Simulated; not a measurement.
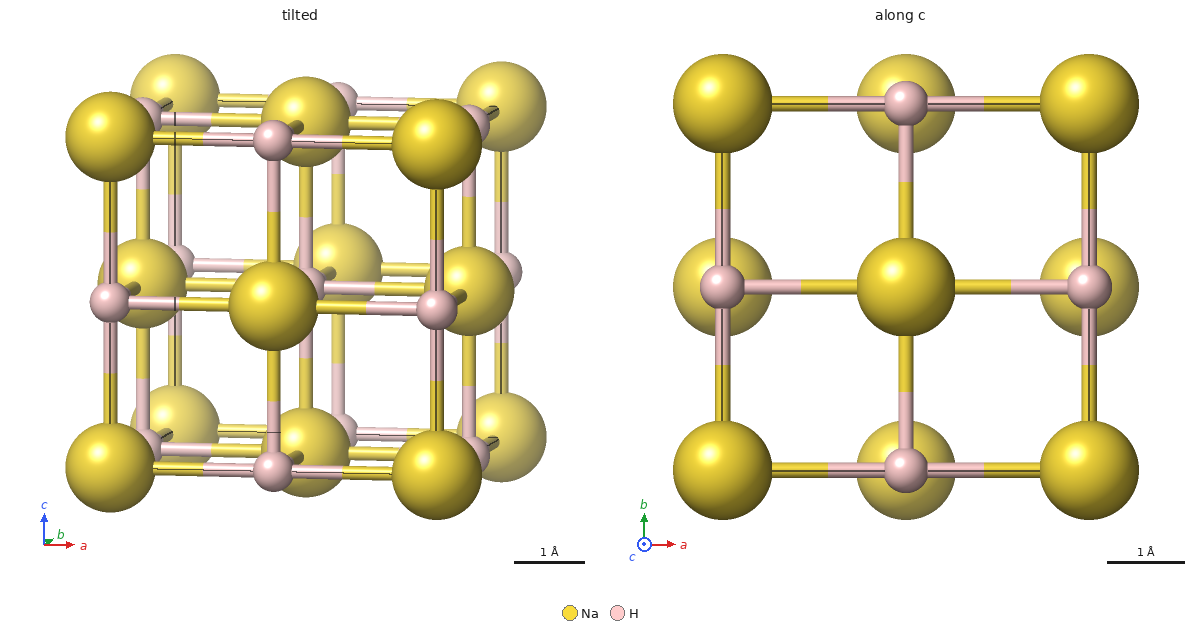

This ball-and-stick model is shown slightly off an axis and along the c axis. Lines trace the edges of the conventional unit cell.

NaH, rock salt (NaCl type), space group Fm-3m (No. 225), a = 4.795 Å, b = 4.795 Å, c = 4.795 Å, α = 90.00°, β = 90.00°, γ = 90.00°. The structure was taken from a structure as deposited in the Crystallography Open Database. Earlier steps of the study may have refined or changed the cell and positions. It was run through an electronic-structure code as a DFT input.

This one geometry was computed with an electronic-structure code (DFT, plane waves, PAW) at six levels of theory: HSE06, r2SCAN, dielectric-dependent PBE0 (fraction 1/eps_inf of PBE), LC-wPBE, PBE0 and PBE. It was relaxed beforehand with r2SCAN.

How does the band gap change with the level of theory?

PBE: a gap of 3.80 eV, indirect; r2SCAN: a gap of 4.40 eV, indirect; HSE06: a gap of 4.85 eV, indirect; PBE0: a gap of 5.58 eV, indirect; dielectric-dependent PBE0 (fraction 1/eps_inf of PBE): a gap of 6.08 eV, indirect; LC-wPBE: a gap of 9.99 eV, indirect.

Collect the results in a table.

| level | cutoff (eV) | k-mesh of the run's cell | gap (eV) | pressure (GPa) |
| --- | --- | --- | --- | --- |
| HSE06 | 420 | 6×6×6 | 4.85 | 0.2 |
| r2SCAN | 500 | 10×10×10 | 4.40 | 0.0 |
| dielectric-dependent PBE0 (fraction 1/eps_inf of PBE) | 420 | 6×6×6 | 6.08 | 0.1 |
| LC-wPBE | 420 | 6×6×6 | 9.99 | 0.2 |
| PBE0 | 420 | 6×6×6 | 5.58 | 0.2 |
| PBE | 420 | 10×10×10 | 3.80 | 0.6 |

Gaps are taken on the k-mesh or band path of each run.

Timing: 6 timed runs behind this (inputs of 2 atoms) took 0.64 to 12 s of wall time each (median 8.7 s), on 2 threads (processor not recorded). Among them: PBE band structure, 0.64 s; r2SCAN single point, 1.4 s; LC-wPBE single point, 6.5 s; PBE0 single point, 11 s; HSE06 single point, 11 s. Launch command: `dft run input.yaml --threads 2 --pin off --max-ram 2211MiB --backend cpu --events-out ev --progress --plain --runs-dir out`. Each time covers all that its run computed. The program was a development build.
